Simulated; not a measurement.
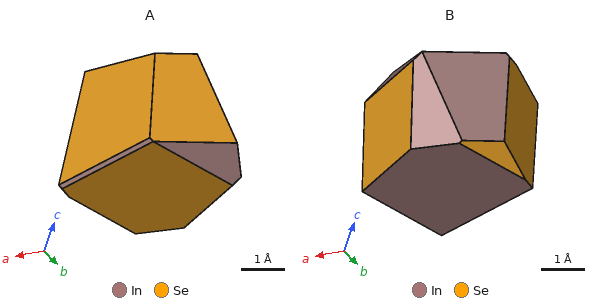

Computed Voronoi cells of the 2 sites of this structure, drawn to one scale and in one orientation; each face has the colour of the neighbour behind it.

InSe, space group C2/m (No. 12), a = 11.759 Å, b = 4.110 Å, c = 4.698 Å, α = 90.00°, β = 110.33°, γ = 90.00°

```json
{"site": "In", "Wyckoff": "4i", "x": "0.1132", "y": "0.0000", "z": "0.9651"}
{"site": "Se", "Wyckoff": "4i", "x": "0.3426", "y": "0.0000", "z": "0.3509"}
```

Source: the end point of a relaxation with the program, DFT, r2SCAN+rVV10, plane waves, PAW.

**Which cell belongs to which site?**

A is In (11 faces above 1 % of the solid angle, 26.2 Å³, mostly facing Se); B is Se (10 faces above 1 % of the solid angle, 27.0 Å³, mostly facing In).

The r2SCAN+rVV10 relaxation behind this (4 atoms in its input) took 3.2 min of wall time on 2 threads of Arm Neoverse V1, with a peak memory of 1.1 GiB. The host was shared with other jobs. The program was a development build.
